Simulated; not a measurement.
```xyz
25
Lattice="-4.8301 -4.8301 0.0000 -4.8301 4.8301 0.0000 4.8301 0.0000 -6.4194" Properties=species:S:1:pos:R:3 pbc="T T T"
Hf   -0.0169   -0.0938   -3.2185
Hf   -4.7768    4.6937   -0.0442
Hf   -4.8176    0.0766   -3.2184
Hf   -4.8883    0.1196   -0.0442
Hf   -2.3322    2.3914   -1.6099
Hf   -2.5445   -2.4790   -4.7842
Hf   -2.5029   -2.4090   -1.6101
Hf   -2.2892    2.4627   -4.7840
O    -3.8467    3.8297   -1.6359
O    -3.9206   -0.9731   -4.7894
O    -3.9260   -0.9163   -1.5948
O     0.9197   -0.9961   -4.8835
O    -3.3262    1.5012   -3.2332
O    -3.3815    1.4941   -0.0384
O    -3.4095   -3.4089   -3.1930
O     1.4256   -3.3460   -6.3647
O    -1.4256    3.3922   -3.1923
O    -1.4297   -1.5019   -6.3647
O    -1.5092   -1.5174   -3.2329
O    -6.2831    3.3185   -0.0389
O    -0.9082    0.8996   -1.5950
O    -0.9239   -3.8510   -4.8833
O    -5.8181    0.9835   -1.6361
O    -0.9151    0.9551   -4.7893
Li   -0.0016   -2.4240   -5.6241
```

The program warned that a starting moment wasn't kept; spin-polarised, but the moments vanished.

Level of theory: DFT PBEsol, scalar-relativistic, plane waves, PAW.

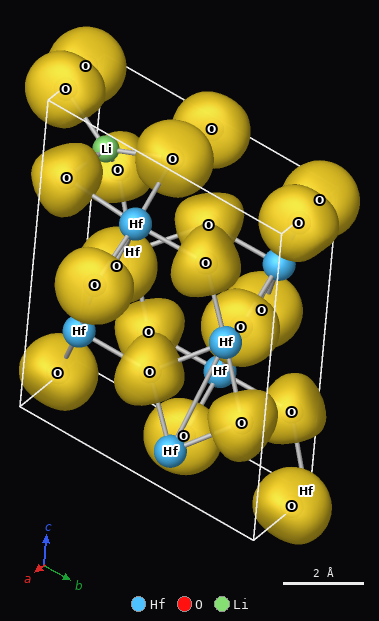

LiHf$_{8}$O$_{16}$ (cell with a defect). Isosurface of the electron localisation function at 0.6 (yellow), seen slightly off an axis. Core shells and regions of very low density are left out. Sticks mark near contacts.

Core electrons are frozen (PAW), and the valence fields are smoothed inside the atomic spheres.

Identify the bonds, lone pairs and shells in this picture.

Answer. The ELF exceeds this value in 16 regions wrapped around O (the valence shell of each), counted in one cell of 25 atoms. Regions shared between cells count once.

Values along the shortest contacts:
Li–O (1.85 Å): the ELF peaks at about 0.80 in the valence shell of O, 0.7 Å from its nucleus, and falls to about 0.05 next to Li: an ionic contact with no shared pair. Hf–O (2.04 Å): the ELF peaks at about 0.80 in the valence shell of O, 0.6 Å from its nucleus, and drops to about 0.20 between the two atoms (no localised pair shows between them).

Run time: the PBEsol relaxation behind this (25 atoms in its input) took 67 s of wall time on 4 threads of Intel Xeon 6975P-C (Granite Rapids), with a peak memory of 1.8 GiB. The command was `dft run input.yaml --threads 4 --pin off --max-ram 10240MiB --backend cpu --events-out ev --progress --plain --runs-dir out`. The host was shared with other jobs. The program was a development build.
